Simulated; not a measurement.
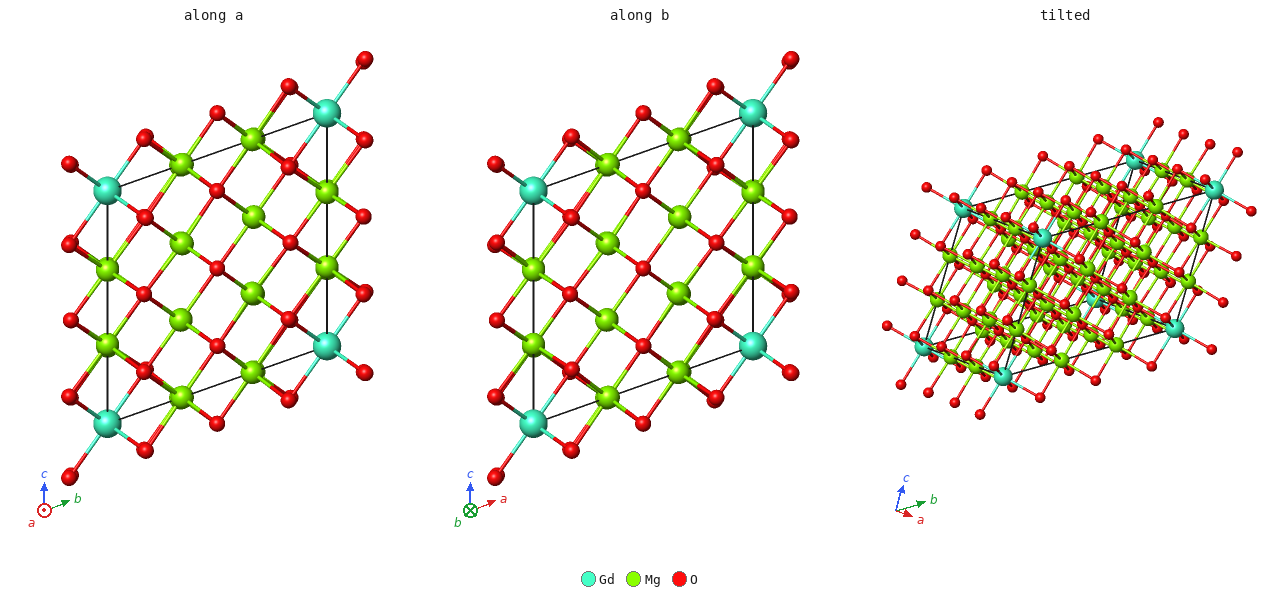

Crystal structure, ball-and-stick style, seen along the a axis, along the b axis and slightly off an axis. Thin lines show the simulation cell, with boundary atoms drawn in all their periodic places. Some atoms of the next cells are drawn as well.

Bonding distances used: Gd–O up to 3.41 Å, Mg–O up to 2.60 Å (cut-off distances).

The composition is GdMg$_{26}$O$_{27}$.

Which atoms are bonded to Mg?

Answer. Each Mg has six O in an octahedral arrangement.

What is Gd bonded to?

Answer. Six O in an octahedral arrangement.

What is the topology of the bonding, in broad terms?

Answer. The bonds build a three-dimensional framework.

It goes back to a structure as deposited in the Crystallography Open Database, repeated into a supercell with a point defect put in. The atoms were relaxed in a fixed cell with DFT, PBE, plane-wave PAW, scalar-relativistic.

At this level of theory the cell isn't at rest (compressed, at 11 GPa), so its distances can differ from those at equilibrium, the more so the softer the solid.

Time and hardware: the run behind this (54 atoms in its input) took 72 s of wall time on 4 threads of Intel Xeon 6975P-C (Granite Rapids). The command was `dft run input.yaml --threads 4 --pin off --max-ram 8192MiB --backend cpu --events-out ev --progress --plain --runs-dir out`. The host was shared, and the program was a development build.
